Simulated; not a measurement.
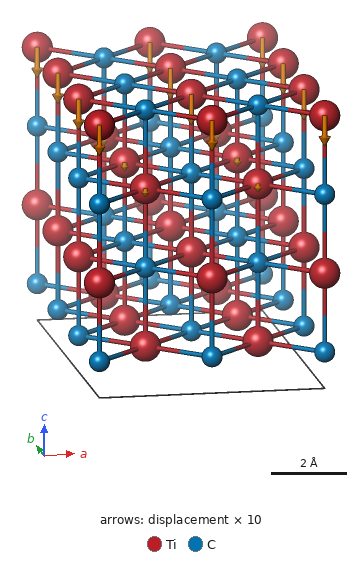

A constrained relaxation of a slab of composition TiC (cut from the Fm-3m phase). The starting structure is drawn; orange arrows show the displacements, magnified 10 times.

The picture is a ball-and-stick view of the 2 × 3 repeat of the cell, outlined in the plane, without the vacuum, seen slightly off an axis.

Case: clean slab, lower half held. The slab is the (1 0 0) face of TiC. 4 atoms are held fixed.

All numbers below come from DFT r2SCAN, scalar-relativistic, plane waves, PAW. Set-up: plane-wave cutoff 500 eV; k-point mesh 9 × 9 × 1; occupations gaussian; smearing width 0.1 eV; no spin polarisation; dipole correction; atoms relaxed in a fixed cell; force threshold 0.03 eV/Å; at most 70 steps.

What did the optimiser do to the structure, and how much energy did it gain?

Over 3 accepted moves (4 points after the start) the energy falls by 71.0 meV per cell of the calculation. Largest force component left free by the constraints: 1.4 eV/Å at the start, 0.016 eV/Å at the end. 1 step only repeated the SCF at the same geometry. The largest move is that of a Ti atom, 0.086 Å along the normal (−c). Largest moves by element: Ti 0.086 Å, C 0.016 Å. The cell doesn't change. Among the contacts that change: C–Ti 2.164 → 2.077 Å, Ti–Ti 3.060 → 3.017 Å, C–Ti 2.164 → 2.205 Å, C–Ti 2.164 → 2.139 Å. Among the angles between lasting bonds that change: Ti–C–Ti 180.0° → 174.6°, C–Ti–C 180.0° → 174.6°, C–Ti–C 90.0° → 92.7°.

A run of the r2SCAN relaxation behind this (8 atoms in its input) took 2.5 min of wall time on 2 threads of Arm Neoverse N1, with a peak memory of 0.93 GiB. Command: `dft run input.yaml --threads 2 --pin off --max-ram 5120MiB --backend cpu --events-out ev --progress --plain --runs-dir out`. The host was shared, so the time is rough. The program was a development build.
